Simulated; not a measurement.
## A series of single points on Ni

System: Ni (P4/nmm, 2 atoms in the cell).
Method: DFT PBE, scalar-relativistic, plane waves, PAW, spin-polarised.

The 5 runs differ only in the geometry, by a shift of atoms along one path in a fixed cell. The shift s is measured from run 3: Ni2 moves along the Cartesian direction (1.00, 0.00, 0.00), and Ni1 with it in fixed proportion. The structure derives from an entry of the Crystallography Open Database.

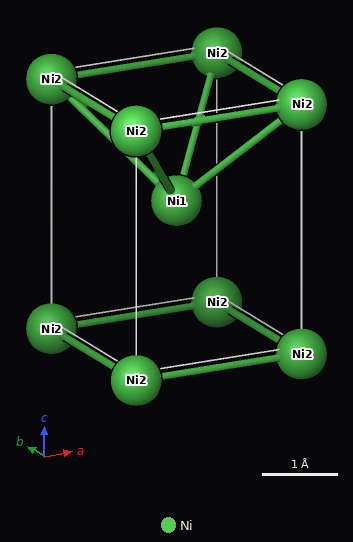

Figure 1. The structure of run 3 (ball-and-stick view of the cell of the calculation, seen at an oblique angle; atoms are numbered from 1 in the order of the input). An atom can appear more than once, as a periodic image.

## Input of run 3
```yaml
crystal:
  lattice:
    - [0.0, -1.7592606502, -1.7592606502]
    - [0.0, 1.7592606502, -1.7592606502]
    - [3.5185213004, 0.0, 0.0]
  atoms:
    - { symbol: Ni, position: [0.5, 0.5, 0.5319736589], spin: 0.75 }
    - { symbol: Ni, position: [0.0, 0.0, -0.0319736589], spin: 0.75 }
basis:
  ecutwfc: 420
kpoints:
  mp_grid: { grid: [24, 24, 18] }
hamiltonian:
  xc: pbe
scf:
  occupations: { method: gaussian, width: 0.15 }
output:
  forces: true
  stress: true
  eigenvalues: true
  populations: true
magnetization:
  spin_polarized: true
```

Command:
```bash
dft run input.yaml --threads 2 --pin off --max-ram 5120MiB --backend cpu --events-out ev --progress --plain --runs-dir out
```

Lattice vectors (Å) and fractional positions of run 3:
```
   0.000000   -1.759261   -1.759261
   0.000000    1.759261   -1.759261
   3.518521    0.000000    0.000000
Ni  0.500000  0.500000  0.531974
Ni  0.000000  0.000000 -0.031974
```

Run 4 differs from it as follows:
```diff
-    - { symbol: Ni, position: [0.5, 0.5, 0.5319736589], spin: 0.75 }
-    - { symbol: Ni, position: [0.0, 0.0, -0.0319736589], spin: 0.75 }
+    - { symbol: Ni, position: [0.5, 0.5, 0.5213157726], spin: 0.75 }
+    - { symbol: Ni, position: [0.0, 0.0, -0.0213157726], spin: 0.75 }
```

## Results, with one run withheld

| run | shift s of Ni2 (Å) | free energy per atom, from the lowest run given (meV) | pressure (GPa) | force along the path (eV/Å) |
| --- | --- | --- | --- | --- |
| 1 | −0.1125 | 360.32 | 26.17 | 8.794 |
| 2 | −0.0750 | 210.59 | 18.14 | 7.183 |
| 3 | 0.0000 | 0.00 | 6.55 | 4.093 |
| 4 | 0.0375 | ? | ? | ? |
| 5 | 0.2625 | 90.78 | 11.60 | −5.604 |

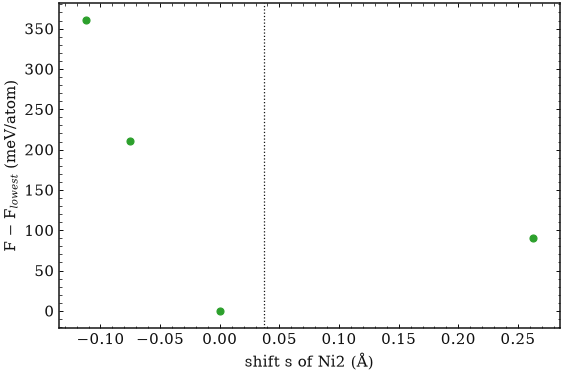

Figure 2. Free energy per atom of the runs given; the dotted line marks run 4.

What should run 4 give?

A quadratic polynomial in the coordinate, fitted to the 4 runs given, misses them by at most 1.95 meV per atom. With x = s − 0.0188, it reads F = −37.63 − 1779.3 x + 9464.3 x² (meV per atom). At run 4 it gives −67.59 meV per atom, and the run itself gives −63.26. The slope of the fit gives a force −dF/ds of 2.851 eV/Å along the path (summed over the atoms that move), and the printed forces give 2.668 eV/Å. The fit has its minimum at s = 0.1128 Å.

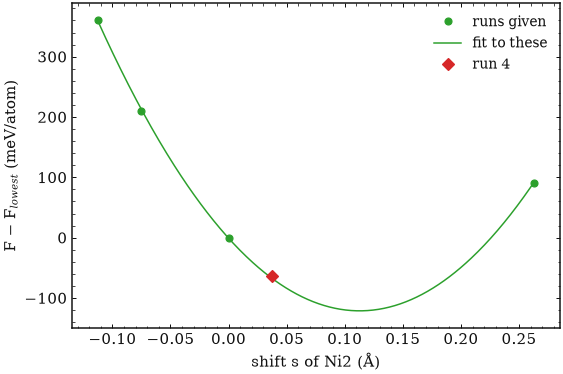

Figure 3. The fit and the withheld run.

## Output, shortened to warnings, some set-up lines, iterations and results (run 4)
```
Basis set: ecut = 420 eV, 403 PW (Γ), exchange–correlation on 36×36×48 points (8 copies of the dense FFT grid, shifted against one another)
Symmetry: 16 space group operations
k-points: 910 of 10368
Initial density: superposition of atomic densities (chi_scale 0.1, normalization cell)
[...]
SCF iter   1: F=—  HF=-11677.762580 eV  |F-HF|=—  |Δ(HF+E_count)|=         —  Δρ=8.10e-2 (↑1.26e-2 ↓8.10e-2)  dr2=1.07e0  dr2_m=2.78e-1  M=1.689 μB ∫|m|=1.790 μB  β_m=0.30  …
SCF iter   2: F=—  HF=-11677.647705 eV  |F-HF|=—  |Δ(HF+E_count)|=   1.15e-1  Δρ=2.60e-2 (↑2.60e-2 ↓1.72e-2)  dr2=7.84e-2  dr2_m=6.21e-2  M=1.551 μB ∫|m|=1.671 μB  β_m=0.32  …
SCF iter   3: F=—  HF=-11678.296298 eV  |F-HF|=—  |Δ(HF+E_count)|=   6.49e-1  Δρ=1.80e-2 (↑1.80e-2 ↓9.29e-3)  dr2=4.32e-2  dr2_m=1.35e-2  M=1.482 μB ∫|m|=1.618 μB  β_m=0.51  …
SCF iter   4: F=—  HF=-11679.095834 eV  |F-HF|=—  |Δ(HF+E_count)|=   8.00e-1  Δρ=1.86e-2 (↑1.05e-2 ↓1.86e-2)  dr2=1.01e-1  dr2_m=5.45e-3  M=1.365 μB ∫|m|=1.528 μB  β_m=0.75  …
SCF iter   5: F=—  HF=-11679.360899 eV  |F-HF|=—  |Δ(HF+E_count)|=   2.65e-1  Δρ=1.32e-2 (↑6.31e-3 ↓1.32e-2)  dr2=5.24e-2  dr2_m=3.00e-3  M=1.287 μB ∫|m|=1.465 μB  β_m=0.68  …
SCF iter   6: F=—  HF=-11679.358575 eV  |F-HF|=—  |Δ(HF+E_count)|=   2.32e-3  Δρ=1.83e-3 (↑5.71e-4 ↓1.83e-3)  dr2=6.64e-4  dr2_m=1.61e-4  M=1.288 μB ∫|m|=1.466 μB  β_m=0.84  …
SCF iter   7: F=—  HF=-11679.361263 eV  |F-HF|=—  |Δ(HF+E_count)|=   2.69e-3  Δρ=1.71e-3 (↑5.66e-4 ↓1.71e-3)  dr2=6.47e-4  dr2_m=8.20e-5  M=1.282 μB ∫|m|=1.461 μB  β_m=0.91  …
SCF iter   8: F=—  HF=-11679.361727 eV  |F-HF|=—  |Δ(HF+E_count)|=   4.64e-4  Δρ=2.98e-4 (↑8.39e-5 ↓2.98e-4)  dr2=1.76e-5  dr2_m=2.73e-6  M=1.279 μB ∫|m|=1.459 μB  β_m=0.87  …
SCF iter   9: F=—  HF=-11679.361729 eV  |F-HF|=—  |Δ(HF+E_count)|=   2.12e-6  Δρ=3.14e-5 (↑4.82e-6 ↓3.14e-5)  dr2=1.40e-7  dr2_m=4.41e-8  M=1.278 μB ∫|m|=1.458 μB  β_m=0.86  …
SCF iter  10: F=—  HF=-11679.361729 eV  |F-HF|=—  |Δ(HF+E_count)|=   1.14e-8  Δρ=3.86e-6 (↑3.86e-6 ↓2.97e-6)  dr2=5.43e-9  dr2_m=1.83e-10  M=1.278 μB ∫|m|=1.458 μB  β_m=0.93  …
SCF iter  11: F=-11679.361729 eV  HF=-11679.361729 eV  |F-HF|=4.44e-9  |Δ(HF+E_count)|=   2.12e-9  Δρ=4.03e-6 (↑2.42e-6 ↓4.03e-6)  dr2=5.10e-9  dr2_m=1.46e-10  M=1.278 μB …
SCF 1 converged in 11 iterations: F = -11679.361729 eV  dr2 = 5.10e-9
the search or the solves at the SCF's close seem to have found levels that the self-consistency loop had missed (the run counts 2). By its estimate they hold under 1e-12 electrons; where the run keeps them, the occupations were computed again with them
SCF converged after 11 iterations
Magnetization: 1.2784 μB (18.6392 up, 17.3608 down)
Absolute magnetization: 1.4599 μB (∫|ρ↑−ρ↓|, with the PAW one-centre terms)
Spin contamination: 0.0140 ħ² per cell (⟨S²⟩ above its minimum at these occupations)
Per-site moments (μB) at R_I (Å): [(0.6807803470859772, 0.9835091642193827), (0.680780347085977, 0.9835091642193827)]
Free energy (F): -11679.361729 eV
Harris-Foulkes:  -11679.361729 eV  (|F-HF|=4.44e-9)
Internal energy: -11679.321763 eV  (E = F + TS)
E sigma→0 (E₀):  -11679.341746 eV
Entropy (-TS):   -0.039966 eV (-19.983 meV/atom)
Fermi energy:    18.181098 eV
--- Per-component energies (eV) ---
  E_band       = -569.755106
  E_kinetic    = 564.607588
  E_local      = -6917.650698  (includes V_loc(G=0)·N_el)
  E_nonlocal   = 1271.179128
  E_hartree    = 2890.481797
  E_xc         = -169.716319
  E_vxc        = -218.855812  (∫ρ·V_xc dr)
  E_paw        = -3259.250237  (= ΣΔE_a)
  E_vpaw       = -1049.992208  (= ΣTr[D̂ρ^β])
  E_aug_tail   = 0.001045  (compensation charges beyond the density's cutoff)
  E_ewald      = -6058.974067
  E_smearing   = -0.039966  (= −TS)
  E_closure    = -0.000000  (closes the sum)
  Σ components = -11679.361729   (vs F -11679.361729, Δ=0.00e0)
--- Forces (eV/Å), atoms counted from 1 ---
  atom   1  Ni    -1.33400268    -0.00000000     0.00000000
  atom   2  Ni     1.33400268     0.00000000     0.00000000
  max |Σ_I F_I| component: 1.73e-18 eV/Å
--- Stress (GPa, compression-positive) ---
        2.760893      -0.000000       0.000000
       -0.000000       3.071616      -0.000000
        0.000000      -0.000000       3.071616
  P = ⅓ Tr σ = 2.9680 GPa (29.680 kbar)
--- Löwdin populations: 2 sites ---
  site symbol       q [e]    m [muB]
     0     Ni     17.7791     0.6692
     1     Ni     17.7791     0.6692
  spilling = 0.012272 (of n_electrons = 36.000000)
```

Cost: 5 timed runs behind this (PBE single point; inputs of 2 atoms) needed 38 to 46 s of wall time each (median 40 s), on 2 threads of Intel Xeon at 2.7 GHz. The hosts were shared, and the program was a development build.
